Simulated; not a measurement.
System: CdS, space group P6_3mc (No. 186).

Structure:
```xyz
4
Lattice="4.1253 0.0000 0.0000 -2.0627 3.5726 0.0000 0.0000 0.0000 6.7087" Properties=species:S:1:pos:R:3 pbc="T T T"
Cd    2.0627    1.1909    3.3555
Cd    0.0000    2.3818    0.0012
S     2.0627    1.1909    5.8824
S     0.0000    2.3818    2.5280
```

Computed with an electronic-structure code: perturbation theory at the zone centre of a relaxed insulator, optical modes (intensities summed over a level), dielectric tensors and Born charges, a negative frequency is imaginary, spin-unpolarised plane waves. Level: PBEsol.

periodic directions 3; potentials PAW; wave cutoff 420 eV; k mesh 6×6×4.

Describe the result: the infrared spectrum of the zone-centre phonons.

The strongest infrared line is at 236.0 cm⁻¹, followed by 228.5 (54 % of it).

```csv
frequency (cm⁻¹),degeneracy,infrared ((debye/Å)²/amu)
41.9,2,0
132.8,1,0
228.5,1,8.94
236.0,2,16.4
248.8,2,0
295.0,1,0
```

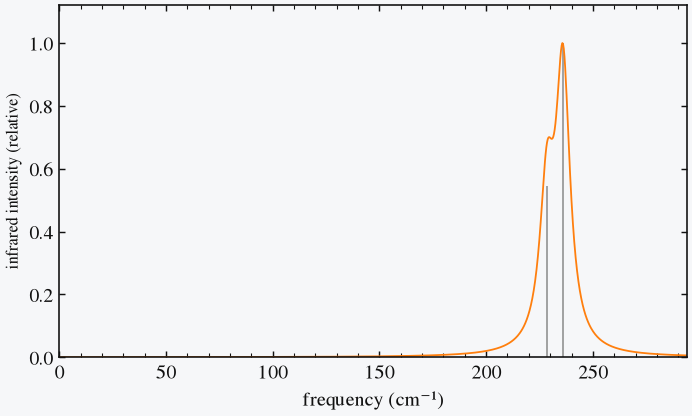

Lines are broadened by Lorentzians of 8 cm⁻¹ full width; the spectrum is scaled to its strongest line. These are zero-field (TO) frequencies; inactive modes don't show.

Note: response not fully shown to be converged on the k mesh.

Run time: the PBEsol phonon run behind this took 69 s (wall time) on 2 threads of AMD EPYC 7R13 (Zen 3), with a peak memory of 1.2 GiB. Launch command: `dft run input.yaml --threads 2 --pin off --max-ram 20275MiB --backend cpu --events-out ev --progress --plain --runs-dir out`. The host was shared, and the program was a development build.
